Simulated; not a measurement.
## Electronic structure of MgO2 in real space

```
Mg O
1.0
     3.11585    0.00000    0.00000
    -1.55793    2.69841    0.00000
     0.00000    0.00000   10.27655
Mg O
3 6
Direct
  0.00000 0.00000 0.00000
  0.66667 0.33333 0.33333
  0.33333 0.66667 0.66667
  0.33333 0.66667 0.23733
  0.00000 0.00000 0.57066
  0.66667 0.33333 0.90400
  0.33333 0.66667 0.09600
  0.00000 0.00000 0.42934
  0.66667 0.33333 0.76267
```

Space group R-3m; a cell that goes back to a database of computed crystals (as listed there, or changed since), not necessarily the ambient phase.

Computed with an electronic-structure code, Kohn-Sham DFT of a periodic cell, LDA, built-in PAW.

In a PAW calculation such maps are meaningful between the atoms, not at the nuclei.

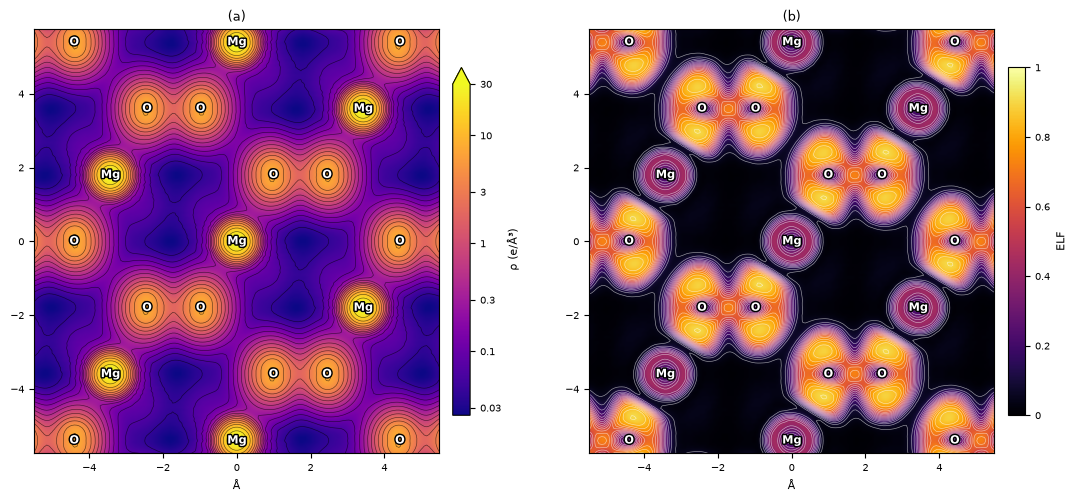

Figure 1. (a) valence electron density; (b) ELF on the (110) plane of the conventional cell.

Q: Describe what can be read from this map.

A: Atoms in the plane: Mg and O.
O–O (1.45 Å): the density is about 1.9 e/Å³ at the midpoint; the ELF peaks at about 0.75 between the atoms.
Mg–O (2.05 Å): ρ at the midpoint is about 0.38 e/Å³; the ELF peaks at about 0.90 in the valence shell of O, 0.6 Å from its nucleus, and is about 0.35 at the midpoint (an ionic contact with no shared pair).
Between the atoms the lowest density in this plane is 0.03 e/Å³.

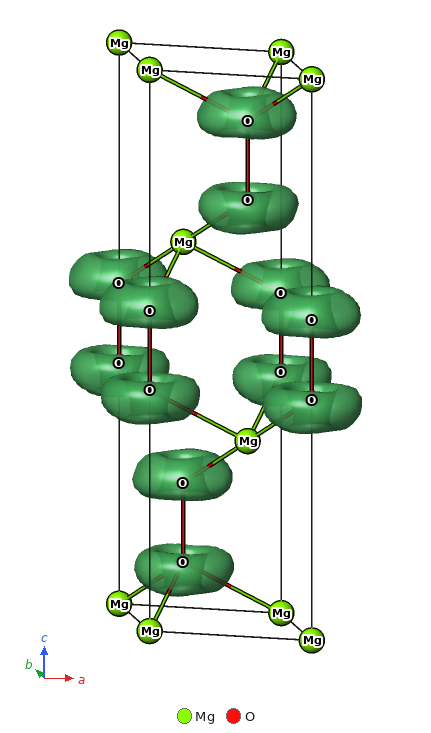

Figure 2. Isosurface of the ELF at 0.8 (green), seen slightly off an axis. Core shells and regions of very low density are left out. Sticks mark near contacts.

Q: Describe the localisation domains.

A: At this value the surface marks out six regions wrapped around O (the valence shell of each), counted in one cell of 9 atoms. Regions shared between cells count once.

Q: Does the calculation make it a metal, or give it a gap?

A: It is gapped, with a Kohn–Sham gap of 2.6 eV on the k-point mesh, an upper bound to the gap of this method.

Run time: the LDA cell relaxation behind this (3 atoms in its input) took 13 s on 2 threads of Intel Xeon Platinum 8375C (Ice Lake), with a peak memory of 0.38 GiB. Launch command: `dft run input.yaml --threads 2 --pin off --max-ram 5632MiB --backend cpu --events-out ev --progress --plain --runs-dir out`. The host was shared with other jobs. The program was a development build.
